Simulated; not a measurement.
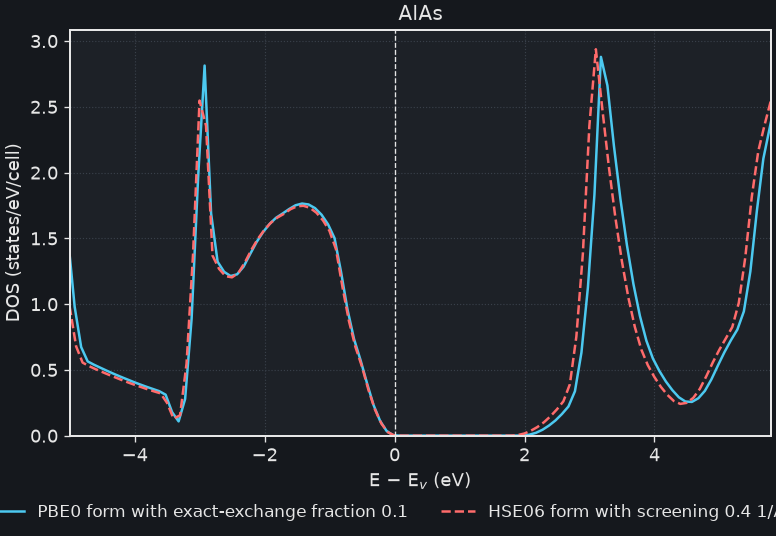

Total densities of states of AlAs, space group F-43m (No. 216), 2 atoms in the cell, AlAs type, by two methods on the same cell. Each is counted from its own valence-band top.

Question: What changes from one method to the other?

Answer: PBE0 form with exact-exchange fraction 0.1 gives a gap of 1.95 eV and HSE06 form with screening 0.4 1/A gives a gap of 1.80 eV.

Settings. PBE0 form with exact-exchange fraction 0.1: DFT PBE0 form with exact-exchange fraction 0.1, scalar-relativistic, plane waves, PAW, no spin polarisation, 4×4×4 k mesh, 420 eV cutoff, Gaussian smearing of 0.05 eV. HSE06 form with screening 0.4 1/A: DFT HSE06 form with screening 0.4 1/A, scalar-relativistic, plane waves, PAW, no spin polarisation, 4×4×4 k mesh, 420 eV cutoff, Gaussian smearing of 0.05 eV.

Time and hardware: of two timed runs behind this (inputs of 2 atoms), the shorter took 4.3 s of wall time and the longer 4.8 s, on 4 threads of Arm Neoverse V1. The hosts were shared, so the times are rough. The program was a development build.
